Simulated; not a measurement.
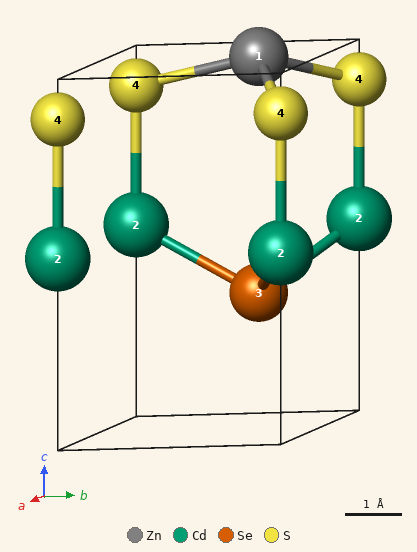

This is a symmetric starting cell of ZnCdSeS. Style: ball-and-stick. Shown: the cell of the calculation, slightly off an axis.

Method: DFT PBEsol, scalar-relativistic, plane waves, PAW. (plane-wave cutoff 420 eV; k-point mesh 12 × 12 × 6; occupations gaussian; smearing width 0.05 eV; no spin polarisation)

Change: The cell is strained by −7.2 % along c and −1.2 % across it (volume −9.4 %) and atoms are displaced by up to 0.31 Å (root mean square over those that move 0.23 Å) relative to the cell: Cd2 0.16 Å along +c, S4 0.28 Å along +c, Se3 0.31 Å along −c. No relaxation follows. The starting cell wasn't computed here and needn't be at equilibrium, so the pressure needn't be due to the change alone.

**What does the calculation give for the changed structure?**

The pressure is 3.7 GPa (not all of it need come from the change, since the unchanged cell can be under pressure at this level too). The principal stresses (compression positive) are 12.1 GPa along c and −0.5 GPa across it. The largest force is 5.5 eV/Å, on Se3, along +c. The forces point partly back along the displacements (cosine −0.70). Some distances before and after: Se–Zn 2.486 → 2.133 Å, Cd–Se 2.621 → 2.786 Å, S–Zn 2.463 → 2.352 Å, Cd–S 2.560 → 2.488 Å. The space group stays P3m1 (No. 156).

Drawn alike, the variant:

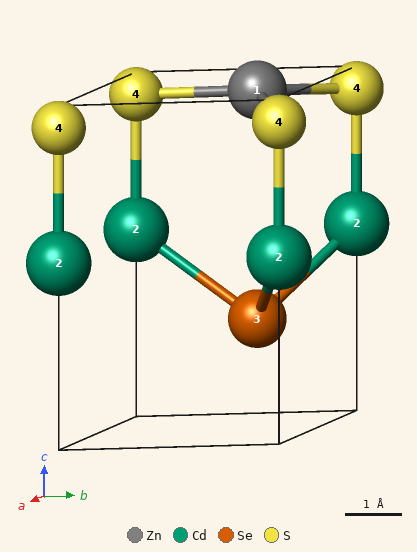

Run time: the PBEsol single point behind this (4 atoms in its input) took 50 s of wall time on one thread (processor not recorded). The command was `dft run input.yaml --threads 1 --pin off --max-ram 1331MiB --backend cpu --events-out ev --progress --plain --runs-dir out`. The program was a development build.
